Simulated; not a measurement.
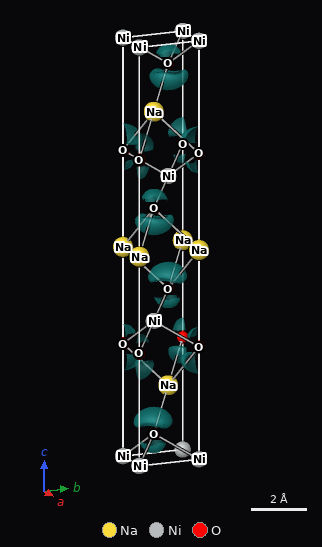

Figure 1: NaNiO2. Density of the crystal less the densities of its Na sublattice and of the rest (Ni and O), each computed alone with the atoms in place (the rest with spin, the Na sublattice without): teal surfaces at +0.04, none at −0.04 e/Å³, in the conventional cell seen slightly off an axis (the regions close to the nuclei are left out). Cores are masked to 1.0 Å (Na), 0.8 Å (Ni) and 0.6 Å (O).

Space group R-3m; the calculation finds a residual pressure of about 6 GPa at this fixed cell; spin-polarised. It comes out metallic at this level (no Hubbard term), which in such compounds can be an artefact. Net moment 1.0 μB in the 4-atom cell of the calculation; other magnetic orders weren't tried. The cell comes from a database of computed structures, not from a measurement.

Level of theory: DFT PBE, scalar-relativistic, plane waves, PAW.

In a PAW calculation such maps are meaningful between the atoms, not at the nuclei.

```
Na Ni O
1.0
     2.94518    0.00000    0.00000
    -1.47259    2.55060    0.00000
     0.00000    0.00000   15.51855
Na Ni O
3 3 6
Direct
  0.66667 0.33333 0.83333
  0.00000 0.00000 0.50000
  0.33333 0.66667 0.16667
  0.66667 0.33333 0.33333
  0.33333 0.66667 0.66667
  0.00000 0.00000 0.00000
  0.66667 0.33333 0.60230
  0.33333 0.66667 0.93563
  0.00000 0.00000 0.26897
  0.00000 0.00000 0.73103
  0.66667 0.33333 0.06437
  0.33333 0.66667 0.39770
```

How does charge move when the Na sublattice is put in?

Answer. Over the whole cell, outside the masked cores, the largest gain, 0.08 e/Å³, lies 0.7 Å from an oxygen nucleus, and the largest loss, 0.04 e/Å³, lies 1.7 Å from a sodium nucleus and 1.9 Å from an oxygen one. About 0.3 e is rearranged for each Na atom. By Bader's partition Na carries +0.84 e, so it gives electrons to the rest.

What is E(crystal) − E(Na sublattice) − E(rest) for each Na atom?

Answer. E(crystal) − E(Na sublattice) − E(rest) is −3.2 eV for each Na atom (negative: bound). The references are the frozen sublattices, not the elements, so this isn't a formation energy. A moment in a sublattice run without spin would make it less negative.

Run times: 24 s (whole crystal), 21 s (the rest) and 3.2 s (sublattice Na), on 2 threads of AMD EPYC 7B13 (Zen 3), on a shared host.
